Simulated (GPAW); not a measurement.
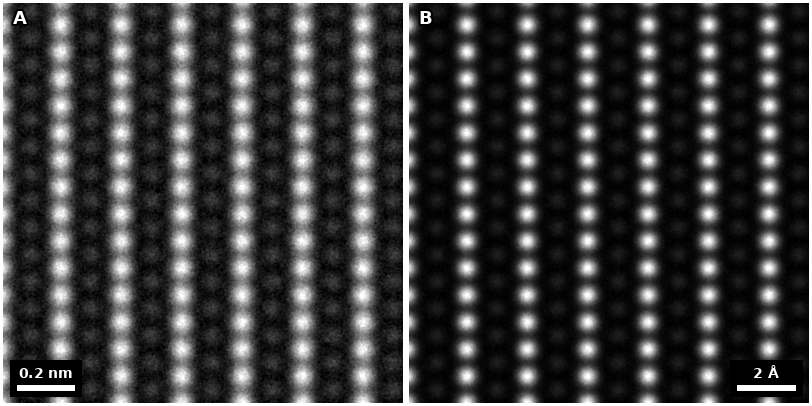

Two simulated images of the same area of MnN (F-43m, No. 216) along [210], with a probe of 0.50 Å. One is incoherent Z contrast (Z^1.6 per atom), the other the projected potential of neutral atoms blurred by the probe (iDPC-like, thin sample). Brightness is counted from the darkest point of the image. Shot noise was added. Structure used: a cell listed in the Materials Project, as set up for an electronic-structure calculation.

Question: Which panel is which, and how can one tell?

Answer: B is the Z-contrast image and A the potential image. The columns of 1 N per repeat reach about 11 % of the brightest peak (1 Mn) in B but about 20 % in A, mainly since the potential grows much more slowly with atomic number.

Cost: the PBE single point behind this (2 atoms in its input) took 47 s on one thread of Arm Neoverse V2. The host was shared with other jobs.
